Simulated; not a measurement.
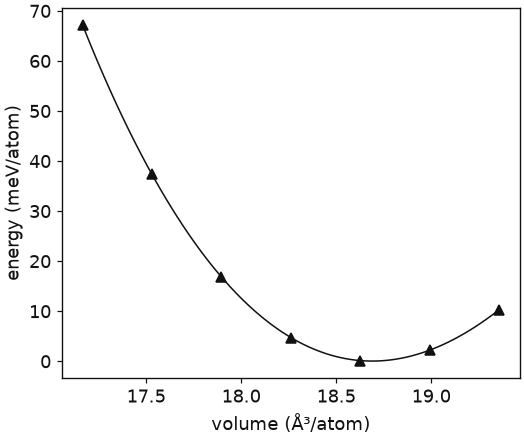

Plotted: energy against volume for PtS₂, space group P-3m1 (No. 164).

Cell as given: a = 3.543 Å, b = 3.543 Å, c = 5.039 Å, α = 90.00°, β = 90.00°, γ = 120.00°; 3 atoms.

Calculation: all-electron LAPW DFT, no spin polarisation; energies at scaled volumes of the given cell, shape and fractions fixed, counted from the fit's minimum, third-order Birch-Murnaghan fit. Level: LDA.

- k mesh: 9×9×5
- occupations: Fermi–Dirac
- smearing width: 0.05 eV
- potentials: all electron LAPW, scalar relativistic
- program settings: basis error eV/atom 0.002

> Give the fitted equation-of-state parameters.

A third-order Birch–Murnaghan fit gives V0 = 18.69 Å³/atom, B0 = 147 GPa and B′ = 4.7.

Limits of the calculation: spin-orbit coupling left out, heavy elements; the atomic fractions, and in a volume scan the shape, are frozen while scaling, which makes layered, chain and framework solids too stiff.

The computed values:

| volume (Å³/atom) | energy (meV/atom) |
| --- | --- |
| 17.17 | 67.19 |
| 17.53 | 37.32 |
| 17.90 | 16.83 |
| 18.26 | 4.72 |
| 18.63 | 0.09 |
| 18.99 | 2.18 |
| 19.36 | 10.25 |

A run of the LDA equation of state behind this (3 atoms in its input) took 97 s of wall time on 2 threads of Arm Neoverse V2. The host was shared, so the time is rough. The program was a development build.
